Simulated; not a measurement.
## Geometry relaxation of NbN

- system: NbN (Fm-3m, 2 atoms in the cell)
- method: DFT LDA, scalar-relativistic, plane waves, PAW, no spin polarisation

The structure derives from an entry of the Crystallography Open Database. It belongs to a series of runs on one base structure; here: cell and atoms relaxed tightly for response. Figures and captions count atoms from 1; the log counts them from 0 in places.

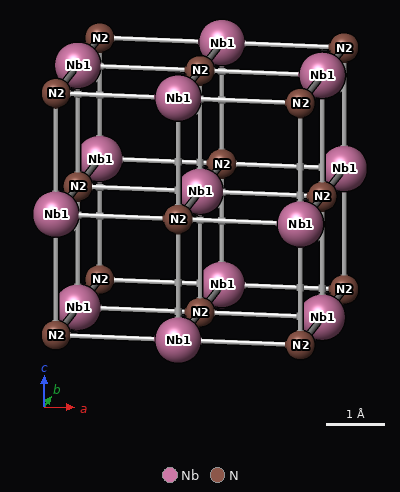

**Figure 1.** The starting structure (ball-and-stick view of the cell 4 times as large as that of the calculation, set on its symmetry axes, seen slightly off an axis; atoms are numbered from 1 in the order of the input). Near neighbours in the crystal (not all of them lie inside the picture): Nb has 6 N at 2.18 Å; N has 6 Nb at 2.18 Å.

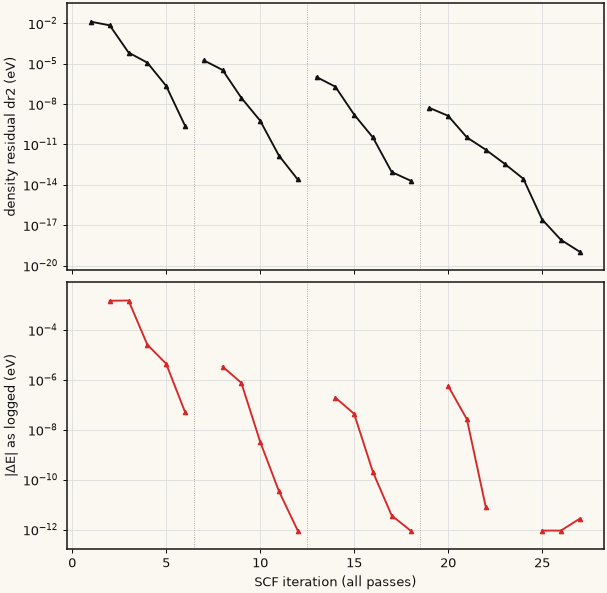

**Figure 2.** Convergence of the self-consistent field: density residual dr2 and size of the energy change against the SCF iteration. The dotted lines part the SCF passes of the relaxation: geometry steps, rejected trials and re-solves on a re-selected basis. The passes take 6, 6, 6 and 9 iterations.

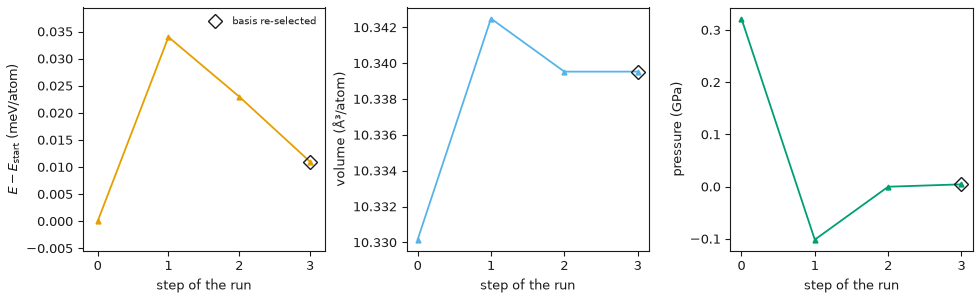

**Figure 3.** Progress of the relaxation, step by step (the first geometry is step 0 here and step 1 in the log). No atom moves by more than 0.005 Å relative to the cell. Cell: a = b = c 4.356 → 4.357 Å (0.0 %). Volume +0.1 %. The space group stays Fm-3m (No. 225). After 2 geometry steps the energy has risen by next to nothing (0.0 meV per atom). All forces vanish by symmetry, so only the cell relaxes. Pressure: 0.32 GPa at the start and 0.00 GPa at the end. A last SCF at the same geometry on a re-selected plane-wave basis shifts the energy by next to nothing (0.0 meV per atom).

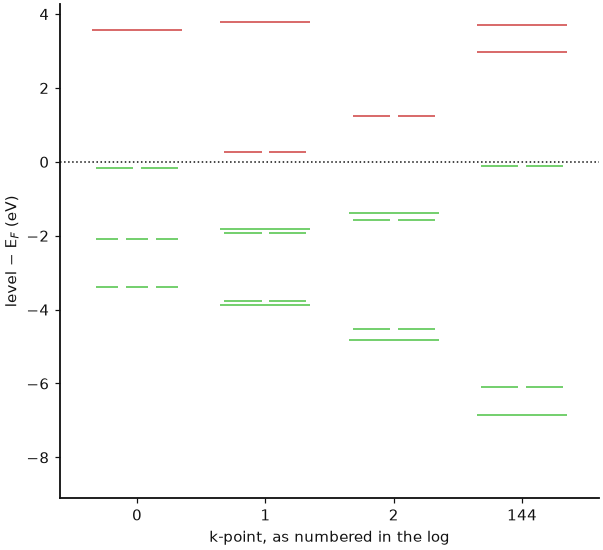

**Figure 4.** Kohn–Sham levels near the Fermi level (dotted) at the few k-points that the log prints; levels within 0.02 eV of each other stand side by side. The system is metallic on the full mesh.

These pictures come from the run below.

**The input**
```yaml
crystal:
  lattice:
    - [0.0, 2.1778875538, 2.1778875538]
    - [2.1778875538, 0.0, 2.1778875538]
    - [2.1778875538, 2.1778875538, 0.0]
  atoms:
    - { symbol: Nb, position: [0.5, 0.5, 0.5] }
    - { symbol: "N", position: [0.0, 0.0, 0.0] }
basis:
  ecutwfc: 420
kpoints:
  mp_grid: { grid: [16, 16, 16] }
hamiltonian:
  xc: lda
scf:
  occupations: { method: fermi_dirac, width: 0.15 }
output:
  forces: true
  stress: true
  eigenvalues: true
relax:
  adjacent_minimum: "off"
  f_tol: 0.001
  max_steps: 60
  cell: { stress_tol: 0.01 }
```

Launch command:
```bash
dft run input.yaml --threads 1 --pin off --max-ram 3072MiB --backend cpu --events-out ev --progress --plain --runs-dir out
```

**The program's output**
```
Engine: dft, x86_64-unknown-linux-gnu
Pseudopotentials: kind: paw
Pseudopotential: Nb, paw, valence charge 13, recommended cutoff 420 eV (normal), Nb.paw
Pseudopotential: N, paw, valence charge 5, recommended cutoff 420 eV (normal), N.paw
Functional definition: SPW92
  exchange = slater_x
  correlation = pw_c
Crystal: 2 atoms, lattice volume = 20.660 Å³
Basis set: ecut = 420 eV, 411 PW (Γ)
Bands: 13, of which v1, the nominal top of the filled ones, is band 9 counted from 1 (8 counted from 0)
Symmetry: 48 space group operations
Space group: Fm-3m (ITA 225), of the structure as read, at distance tolerance 2.7e-5 Å
k-points: 145 of 4096
Non-local potential: Nb, projectors of the file, l = 0: 3, l = 1: 2, l = 2: 2, l = 3: 1
Non-local potential: N, projectors of the file, l = 0: 2, l = 1: 2, l = 2: 1
PAW form: soft (Blöchl's): semilocal exchange-correlation on the pseudo side does not see the compensation charge
PAW frozen core: Nb, regenerated for the run's functional, and the local potential with it (the file was generated under x = pbe(κ = 0.804, μ = 0.2195149727645171), c = pbe(β = 0.06672455060314922))
PAW frozen core: N, regenerated for the run's functional, and the local potential with it (the file was generated under x = pbe(κ = 0.804, μ = 0.2195149727645171), c = pbe(β = 0.06672455060314922))
PAW one-centre angular grid: Nb, 590 points (default); XC on 64 Gauss nodes
PAW one-centre angular grid: N, 110 points (default); XC on 64 Gauss nodes
Initial density: superposition of atomic densities (neutral atoms: chi_scale 0, normalization atom), corrected by the library's trained network
Initial wavefunctions: pseudopotential atomic-orbital guess
Functional: x = slater, c = lda
SCF iter   1: F=—  HF=-4818.950894 eV  |F-HF|=—  |Δ(HF+E_count)|=         —  Δρ=9.12e-3  dr2=1.32e-2  ethr=1.77e-3  ⟨swp⟩=5.1  Hψ=21869  notcnv=0  defer=7
automatic band count: the SCF goes on with 17 bands, as 13 were too few: the levels above may hold too much charge
preconditioner: auto → none  [metal: Δε(μ)=0.010 eV  Ē_g=15.231 eV  σ=0.150 eV  W_gap=0.02  n_scr=8 (ndim 8)  ℏωp=25.8 eV  f_vac=0.000  D(μ)=0.94/eV (n_scr^D=8)  sad-step TF]
SCF iter   2: F=—  HF=-4818.949394 eV  |F-HF|=—  |Δ(HF+E_count)|=   1.50e-3  Δρ=6.09e-3  dr2=7.03e-3  ethr=7.33e-5  ⟨swp⟩=1.0  Hψ=3625  notcnv=0  defer=7
SCF iter   3: F=—  HF=-4818.947862 eV  |F-HF|=—  |Δ(HF+E_count)|=   1.53e-3  Δρ=9.57e-4  dr2=6.75e-5  ethr=3.91e-5  ⟨swp⟩=1.2  Hψ=2400  notcnv=0  defer=7
SCF iter   4: F=—  HF=-4818.947836 eV  |F-HF|=—  |Δ(HF+E_count)|=   2.59e-5  Δρ=2.38e-4  dr2=1.19e-5  ethr=3.75e-7  ⟨swp⟩=2.0  Hψ=3656  notcnv=0  defer=7
SCF iter   5: F=—  HF=-4818.947832 eV  |F-HF|=—  |Δ(HF+E_count)|=   4.48e-6  Δρ=4.08e-5  dr2=2.25e-7  ethr=6.63e-8  ⟨swp⟩=2.2  Hψ=3428  notcnv=0  defer=7
SCF iter   6: F=-4818.947832 eV  HF=-4818.947832 eV  |F-HF|=2.42e-10  |Δ(HF+E_count)|=   5.29e-8  Δρ=2.87e-6  dr2=2.53e-10  ethr=5.56e-10  ⟨swp⟩=6.7  Hψ=10676  notcnv=0
SCF 1 converged in 6 iterations: F = -4818.947832 eV  dr2 = 2.53e-10
  greatest PAW one-centre occupation: 0.997 electrons in one spin orbital (limit 2), on the Nb atom at site 0 (counted from 0), in its partial waves of l = 0
relax step   1: F+E_penalty+E_count = -4818.94783187 eV  Δ(F+E_penalty+E_count) = +0.000e0 eV  max|allowed force component| = 2.324e-29 eV/Å  Δτ_max = 0.0000 Å  P = +0.322 GPa  Ω = 20.660 Å³  (6 SCF iters, dr2 threshold 1.00e-7 eV, accepted)
Crystal: 2 atoms, lattice volume = 20.685 Å³
Bands: 17, of which v1, the nominal top of the filled ones, is band 9 counted from 1 (8 counted from 0)
Initial density: handed on by an earlier stage of this run
Initial wavefunctions: those handed on with the density
iter 1 solved again at ethr=1.02e-7 eV; its pass at ethr=3.10e-3 eV (dr2=1.84e-5 eV) is discarded
SCF iter   1: F=—  HF=-4818.947768 eV  |F-HF|=—  |Δ(HF+E_count)|=         —  Δρ=2.88e-4  dr2=1.78e-5  ethr=1.02e-7  ⟨swp⟩=1.0  Hψ=11823  notcnv=0
preconditioner: auto → none  [metal: Δε(μ)=0.016 eV  Ē_g=15.252 eV  σ=0.150 eV  W_gap=0.03  n_scr=8 (ndim 8)  ℏωp=25.8 eV  f_vac=0.000  D(μ)=0.94/eV (n_scr^D=8)]
SCF iter   2: F=—  HF=-4818.947764 eV  |F-HF|=—  |Δ(HF+E_count)|=   3.44e-6  Δρ=1.18e-4  dr2=3.42e-6  ethr=9.88e-8  ⟨swp⟩=1.0  Hψ=2465  notcnv=0
iter 3 did not close the SCF: its close was put off for the readings that it lacked (scf_convergence_deferred on its scf_iter line)
SCF iter   3: F=-4818.947764 eV  HF=-4818.947764 eV  |F-HF|=1.68e-8  |Δ(HF+E_count)|=   7.64e-7  Δρ=1.41e-5  dr2=2.91e-8  ethr=1.90e-8  ⟨swp⟩=1.1  Hψ=2518  notcnv=0
iter 4 did not close the SCF: its close was put off for the readings that it lacked (scf_convergence_deferred on its scf_iter line)
SCF iter   4: F=-4818.947764 eV  HF=-4818.947764 eV  |F-HF|=2.74e-10  |Δ(HF+E_count)|=   3.35e-9  Δρ=2.17e-6  dr2=5.86e-10  ethr=1.62e-10  ⟨swp⟩=2.2  Hψ=3017  notcnv=0
iter 5 did not close the SCF: its close was put off for the readings that it lacked (scf_convergence_deferred on its scf_iter line)
SCF iter   5: F=-4818.947764 eV  HF=-4818.947764 eV  |F-HF|=0.00e0  |Δ(HF+E_count)|=  3.46e-11  Δρ=1.98e-7  dr2=1.48e-12  ethr=3.26e-12  ⟨swp⟩=2.5  Hψ=3765  notcnv=0
SCF iter   6: F=-4818.947764 eV  HF=-4818.947764 eV  |F-HF|=9.09e-13  |Δ(HF+E_count)|=  9.09e-13  Δρ=1.56e-8  dr2=2.51e-14  ethr=1.00e-12  ⟨swp⟩=1.0  Hψ=5510  notcnv=0
SCF 2 converged in 6 iterations: F = -4818.947764 eV  dr2 = 2.51e-14
relax step   2: F+E_penalty+E_count = -4818.94776356 eV  Δ(F+E_penalty+E_count) = +6.830e-5 eV  max|allowed force component| = 4.352e-29 eV/Å  Δτ_max = 0.0000 Å  P = -0.102 GPa  Ω = 20.685 Å³  energy of the carried Pulay correction = -8.526e-5 eV  (6 SCF iters, dr2 threshold 2.00e-7 eV, accepted)
Crystal: 2 atoms, lattice volume = 20.679 Å³
iter 1 solved again at ethr=5.84e-9 eV; its pass at ethr=3.10e-3 eV (dr2=1.05e-6 eV) is discarded
SCF iter   1: F=—  HF=-4818.947786 eV  |F-HF|=—  |Δ(HF+E_count)|=         —  Δρ=6.91e-5  dr2=1.02e-6  ethr=5.84e-9  ⟨swp⟩=1.0  Hψ=11822  notcnv=0
preconditioner: auto → none  [metal: Δε(μ)=0.016 eV  Ē_g=15.256 eV  σ=0.150 eV  W_gap=0.03  n_scr=8 (ndim 8)  ℏωp=25.8 eV  f_vac=0.000  D(μ)=0.94/eV (n_scr^D=8)]
SCF iter   2: F=—  HF=-4818.947786 eV  |F-HF|=—  |Δ(HF+E_count)|=   1.97e-7  Δρ=2.82e-5  dr2=1.96e-7  ethr=5.66e-9  ⟨swp⟩=1.0  Hψ=2465  notcnv=0
iter 3 did not close the SCF: its close was put off for the readings that it lacked (scf_convergence_deferred on its scf_iter line)
SCF iter   3: F=-4818.947786 eV  HF=-4818.947786 eV  |F-HF|=9.66e-10  |Δ(HF+E_count)|=   4.38e-8  Δρ=3.38e-6  dr2=1.66e-9  ethr=1.09e-9  ⟨swp⟩=1.1  Hψ=2519  notcnv=0
iter 4 did not close the SCF: its close was put off for the readings that it lacked (scf_convergence_deferred on its scf_iter line)
SCF iter   4: F=-4818.947786 eV  HF=-4818.947786 eV  |F-HF|=1.55e-11  |Δ(HF+E_count)|=  2.02e-10  Δρ=5.16e-7  dr2=3.30e-11  ethr=9.24e-12  ⟨swp⟩=2.3  Hψ=3040  notcnv=0
iter 5 did not close the SCF: its close was put off for the readings that it lacked (scf_convergence_deferred on its scf_iter line)
SCF iter   5: F=-4818.947786 eV  HF=-4818.947786 eV  |F-HF|=9.09e-13  |Δ(HF+E_count)|=  3.64e-12  Δρ=4.72e-8  dr2=8.92e-14  ethr=1.00e-12  ⟨swp⟩=1.0  Hψ=2465  notcnv=0
SCF iter   6: F=-4818.947786 eV  HF=-4818.947786 eV  |F-HF|=1.82e-12  |Δ(HF+E_count)|=  9.09e-13  Δρ=1.21e-8  dr2=2.05e-14  ethr=1.00e-12  ⟨swp⟩=1.0  Hψ=5510  notcnv=0
SCF 3 converged in 6 iterations: F = -4818.947786 eV  dr2 = 2.05e-14
relax step   3: F+E_penalty+E_count = -4818.94778590 eV  Δ(F+E_penalty+E_count) = -2.233e-5 eV  max|allowed force component| = 9.006e-30 eV/Å  Δτ_max = 0.0000 Å  P = -0.000 GPa  Ω = 20.679 Å³  energy of the carried Pulay correction = -6.481e-5 eV  (6 SCF iters, dr2 threshold 2.58e-8 eV, accepted)
Initial wavefunctions: pseudopotential atomic-orbital guess (no wavefunctions were taken with the density)
iter 1 solved again at ethr=6.38e-8 eV; its pass at ethr=3.10e-3 eV (dr2=1.15e-5 eV) is discarded
SCF iter   1: F=—  HF=-4818.947810 eV  |F-HF|=—  |Δ(HF+E_count)|=         —  Δρ=3.48e-5  dr2=5.25e-9  ethr=6.38e-8  ⟨swp⟩=3.0  Hψ=17960  notcnv=0
SCF iter   2: F=—  HF=-4818.947810 eV  |F-HF|=—  |Δ(HF+E_count)|=   5.75e-7  Δρ=1.74e-5  dr2=1.34e-9  ethr=2.92e-11  ⟨swp⟩=2.1  Hψ=3702  notcnv=0
SCF iter   3: F=—  HF=-4818.947810 eV  |F-HF|=—  |Δ(HF+E_count)|=   2.63e-8  Δρ=4.89e-7  dr2=3.34e-11  ethr=7.47e-12  ⟨swp⟩=1.0  Hψ=2465  notcnv=0
SCF iter   4: F=—  HF=-4818.947810 eV  |F-HF|=—  |Δ(HF+E_count)|=  8.19e-12  Δρ=1.65e-7  dr2=4.08e-12  ethr=1.86e-13 (applied; sched 1.00e-12)  ⟨swp⟩=2.1  Hψ=3103  notcnv=0
iter 5 did not close the SCF: its close was put off for the readings that it lacked (scf_convergence_deferred on its scf_iter line)
SCF iter   5: F=-4818.947810 eV  HF=-4818.947810 eV  |F-HF|=9.09e-13  |Δ(HF+E_count)|=    0.00e0  Δρ=4.93e-8  dr2=3.71e-13  ethr=2.27e-14 (applied; sched 1.00e-12)  ⟨swp⟩=1.0  Hψ=2471  notcnv=0
iter 6 did not close the SCF: its close was put off for the readings that it lacked (scf_convergence_deferred on its scf_iter line)
SCF iter   6: F=-4818.947810 eV  HF=-4818.947810 eV  |F-HF|=9.09e-13  |Δ(HF+E_count)|=    0.00e0  Δρ=1.31e-8  dr2=2.83e-14  ethr=4.44e-15 (applied; sched 1.00e-12)  ⟨swp⟩=1.0  Hψ=2465  notcnv=0
iter 7 did not close the SCF: its close was put off for the readings that it lacked (scf_convergence_deferred on its scf_iter line)
SCF iter   7: F=-4818.947810 eV  HF=-4818.947810 eV  |F-HF|=9.09e-13  |Δ(HF+E_count)|=  9.09e-13  Δρ=5.65e-10  dr2=2.66e-17  ethr=4.44e-15 (applied; sched 1.00e-12)  ⟨swp⟩=1.0  Hψ=2465  notcnv=0
iter 8 did not close the SCF: its close was put off for the readings that it lacked (scf_convergence_deferred on its scf_iter line)
SCF iter   8: F=-4818.947810 eV  HF=-4818.947810 eV  |F-HF|=9.09e-13  |Δ(HF+E_count)|=  9.09e-13  Δρ=9.84e-11  dr2=8.23e-19  ethr=4.44e-15 (applied; sched 1.00e-12)  ⟨swp⟩=1.0  Hψ=2465  notcnv=0
SCF iter   9: F=-4818.947810 eV  HF=-4818.947810 eV  |F-HF|=1.82e-12  |Δ(HF+E_count)|=  2.73e-12  Δρ=2.48e-11  dr2=1.07e-19  ethr=1.00e-12  ⟨swp⟩=1.0  Hψ=5521  notcnv=0
SCF 4 converged in 9 iterations: F = -4818.947810 eV  dr2 = 1.07e-19
relax step   4: F+E_penalty+E_count = -4818.94781044 eV  Δ(F+E_penalty+E_count) = -2.454e-5 eV  max|allowed force component| = 1.680e-29 eV/Å  Δτ_max = 0.0000 Å  P = +0.004 GPa  Ω = 20.679 Å³  stress off target by 4.45e-3 GPa  SCF on the basis re-selected at this cell (its energy is not comparable with the rows above)  (9 SCF iters)
basis re-selected at this cell: Δ(F+E_penalty+E_count) = -2.454e-5 eV, ΔP = +0.005 GPa vs the last step (what re-selecting the basis moved, of the pressure what is left beyond the Pulay correction that the steps carried, after the strain that the cell walked since its last selection, with what the two solves' SCF thresholds leave and, on support functions, any second-order correction that the steps lacked; it is no measure of the basis error at this ecutwfc). This SCF's stress stands 4.45e-3 GPa from its target on what of the cell is left free (relax.cell.stress_tol is 1.00e-2 GPa) and its largest allowed force component is 1.68e-29 eV/Å (relax.f_tol is 1.00e-3 eV/Å): within both
SCF converged after 9 iterations
Free energy (F): -4818.947810 eV
Harris-Foulkes:  -4818.947810 eV  (|F-HF|=1.82e-12)
Internal energy: -4818.878905 eV  (E = F + TS)
E sigma→0 (E₀):  -4818.913358 eV
Entropy (-TS):   -0.068905 eV (-34.453 meV/atom)
Fermi energy:    20.856435 eV
--- Per-component energies (eV) ---
  E_band       = -4.655782
  E_kinetic    = 530.688097
  E_local      = -710.872105  (includes V_loc(G=0)·N_el)
  E_nonlocal   = 169.795104
  E_hartree    = 213.840395
  E_xc         = -236.144490
  E_vxc        = -291.591232  (∫ρ·V_xc dr)
  E_paw        = -3082.816870  (= ΣΔE_a)
  E_vpaw       = -130.356532  (= ΣTr[D̂ρ^β])
  E_aug_tail   = 0.000095  (compensation charges beyond the density's cutoff)
  E_ewald      = -1703.874870
  E_core_change = 0.505738  (= ΣΔE_core)
  E_smearing   = -0.068905  (= −TS)
  E_closure    = 0.000000  (closes the sum)
  Σ components = -4818.947810   (vs F -4818.947810, Δ=0.00e0)
--- Forces (eV/Å), atoms counted from 1 ---
  atom   1  Nb     0.00000000    -0.00000000    -0.00000000
  atom   2  N     -0.00000000    -0.00000000    -0.00000000
  max |Σ_I F_I| component: 3.37e-29 eV/Å
--- Stress (GPa, compression-positive) ---
        0.004449      -0.000000      -0.000000
       -0.000000       0.004449      -0.000000
       -0.000000      -0.000000       0.004449
  P = ⅓ Tr σ = 0.0044 GPa (0.044 kbar)
--- Band table (eV; the first three rows and the last of 145) ---
  k-point 0: bands = ["-35.3369", "-11.0282", "-11.0282", "-11.0282", "3.2892", "17.4601", "17.4601", "17.4601", "18.7780", "18.7780", "18.7780", "20.6959", "20.6959", "24.4131", "30.2234", "44.0713", "44.0713"]
  k-point 1: bands = ["-35.3311", "-11.0771", "-11.0321", "-11.0321", "3.3816", "16.9740", "17.0775", "17.0775", "18.9336", "18.9336", "19.0517", "21.1198", "21.1198", "24.6410", "30.4928", "43.0787", "43.5424"]
  k-point 2: bands = ["-35.3145", "-11.2143", "-11.0431", "-11.0431", "3.6465", "16.0257", "16.3321", "16.3321", "19.2733", "19.2733", "19.4624", "22.1036", "22.1036", "25.2380", "31.2331", "41.3553", "42.1665"]
  k-point 144: bands = ["-35.1310", "-11.7052", "-11.7052", "-11.4506", "4.6900", "14.0166", "14.7737", "14.7737", "20.7550", "20.7550", "23.8305", "24.5687", "25.5978", "32.8292", "32.9587", "32.9587", "37.2408"]
--- Relaxed structure (3 steps of the walk, 3 accepted, 1 SCFs on fresh bases) ---
  F+E_penalty+E_count = -4818.94781044 eV   max|allowed force component| = 1.680e-29 eV/Å   (the final SCF, on the basis selected at the relaxed cell)
  cell:  # Å, volume = 20.6791 Å³
    - [-1.2993198683883754e-33, 2.178546875165257, 2.178546875165257]
    - [2.178546875165257, -9.681206862501621e-34, 2.178546875165257]
    - [2.178546875165257, 2.178546875165257, -4.331066227961251e-34]
  atoms:
    - { symbol: Nb, position: [0.5, 0.5, 0.5] }
    - { symbol: N, position: [2.3838543501361926e-38, -2.4738111180958943e-38, -3.643249101320678e-38] }
```

**Trajectory as extended XYZ (Å, eV, eV/Å), 4 frames, from step=1 to step=4**
```
2
Lattice="0.0000 2.1779 2.1779 2.1779 0.0000 2.1779 2.1779 2.1779 0.0000" Properties=species:S:1:pos:R:3:forces:R:3 step=1 energy=-4818.94783 pressure_GPa=0.32
Nb    2.1779    2.1779    2.1779    0.0000   0.0000   0.0000
N     0.0000    0.0000    0.0000    0.0000   0.0000   0.0000
2
Lattice="0.0000 2.1788 2.1788 2.1788 0.0000 2.1788 2.1788 2.1788 0.0000" Properties=species:S:1:pos:R:3:forces:R:3 step=2 energy=-4818.94776 pressure_GPa=-0.10
Nb    2.1788    2.1788    2.1788    0.0000   0.0000   0.0000
N     0.0000    0.0000    0.0000    0.0000   0.0000   0.0000
2
Lattice="0.0000 2.1785 2.1785 2.1785 0.0000 2.1785 2.1785 2.1785 0.0000" Properties=species:S:1:pos:R:3:forces:R:3 step=3 energy=-4818.94779 pressure_GPa=-0.00
Nb    2.1785    2.1785    2.1785    0.0000   0.0000   0.0000
N     0.0000    0.0000    0.0000    0.0000   0.0000   0.0000
2
Lattice="0.0000 2.1785 2.1785 2.1785 0.0000 2.1785 2.1785 2.1785 0.0000" Properties=species:S:1:pos:R:3:forces:R:3 step=4 energy=-4818.94781 pressure_GPa=0.00
Nb    2.1785    2.1785    2.1785    0.0000   0.0000   0.0000
N     0.0000    0.0000    0.0000    0.0000   0.0000   0.0000
```

**Key numbers**

```tsv
quantity	value
outcome	converged
space group (tolerance 0.01 Å)	Fm-3m (225)
electrons treated	18
free energy	−4818.9478 eV
Fermi energy	20.856 eV
gap on the k-point mesh	none (metallic)
pressure	0.00 GPa
final volume	20.68 Å³
largest force (length of the vector) at the end	under 0.001 eV/Å
final cell	a = 3.081 Å, b = 3.081 Å, c = 3.081 Å, α = 60.00°, β = 60.00°, γ = 60.00°
hardware	1 thread of AMD EPYC (Zen 3), 189 GiB of memory available, shared host
wall time	28 s
peak memory	0.37 GiB
```

Results are sensitive to the k-point mesh.
